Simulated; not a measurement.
A periodic structure is given below.

```cif
data_structure
_symmetry_space_group_name_H-M 'P 1'
_symmetry_Int_Tables_number 1
_cell_length_a 6.9400
_cell_length_b 6.9400
_cell_length_c 9.2520
_cell_angle_alpha 90.000
_cell_angle_beta 90.000
_cell_angle_gamma 90.000
_cell_volume 445.61
loop_
_atom_site_label
_atom_site_type_symbol
_atom_site_fract_x
_atom_site_fract_y
_atom_site_fract_z
_atom_site_occupancy
Au1 Au 0.50000 0.25000 0.62500 1
Au2 Au 0.75000 0.00000 0.87500 1
Au3 Au 0.50000 0.75000 0.62500 1
Au4 Au 0.25000 0.00000 0.87500 1
Br1 Br 0.00000 0.00000 0.30500 1
Br2 Br 0.00000 0.50000 0.55500 1
Br3 Br 0.00000 0.50000 0.94500 1
Br4 Br 0.00000 0.00000 0.69500 1
Au5 Au 0.00000 0.75000 0.12500 1
Au6 Au 0.25000 0.50000 0.37500 1
Au7 Au 0.00000 0.25000 0.12500 1
Au8 Au 0.75000 0.50000 0.37500 1
Br5 Br 0.50000 0.50000 0.80500 1
Br6 Br 0.50000 0.00000 0.05500 1
Br7 Br 0.50000 0.00000 0.44500 1
Br8 Br 0.50000 0.50000 0.19500 1
```

Say what kind of structure these coordinates give.

Answer. The formula is AuBr. The atoms follow space group I4_1/amd (No. 141); the Bravais lattice is body-centred tetragonal. With Z = 8, the cell contains 8 Au, 8 Br. The coordination shell of Au holds two Br in a linear arrangement at 2.40 Å. About every Br there are two Au in a bent arrangement at 2.40 Å. The bonds build AuBr chains.

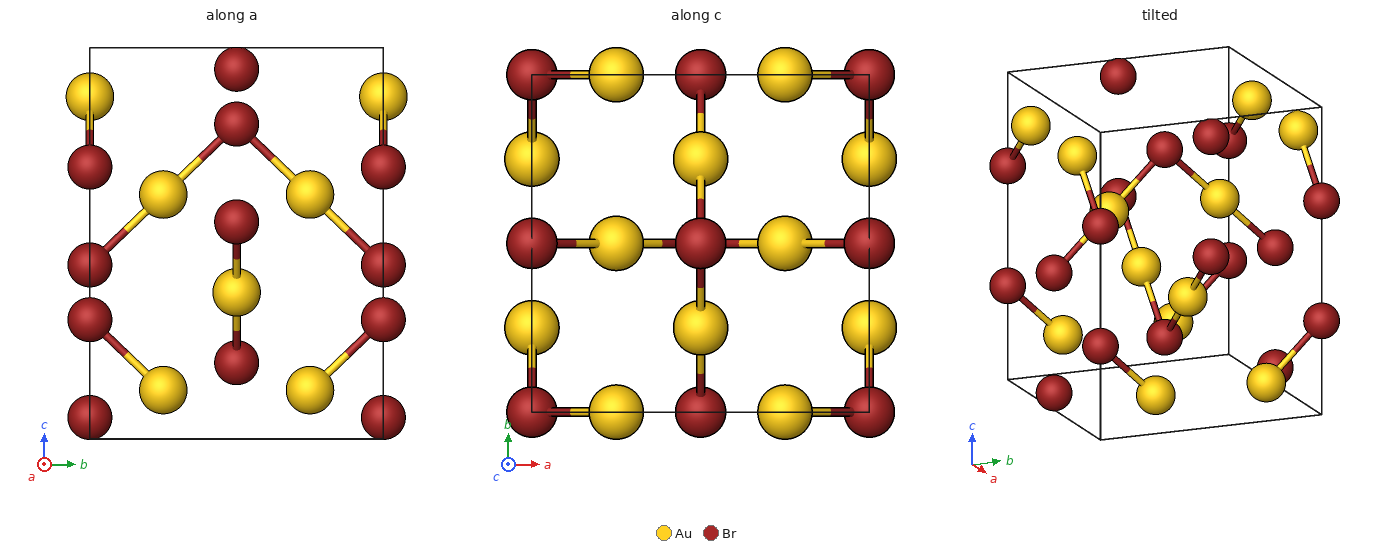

Structure drawing (ball-and-stick), viewed along the a axis, along the c axis and slightly off an axis. The frame is the conventional unit cell; atoms at its boundary are shown with their periodic copies. Colours: gold yellow, bromine red.

The structure comes from a structure as deposited in the Crystallography Open Database. Earlier steps of the study may have refined or changed the cell and positions. A calculation with the program used it as input.

The PBE+D3(BJ) single point behind this (16 atoms in its input) took 3.3 s (wall time) on 4 threads (processor not recorded). Launch command: `dft run input.yaml --threads 4 --pin off --max-ram 5120MiB --backend cpu --events-out ev --progress --plain --runs-dir out`. The program was a development build.
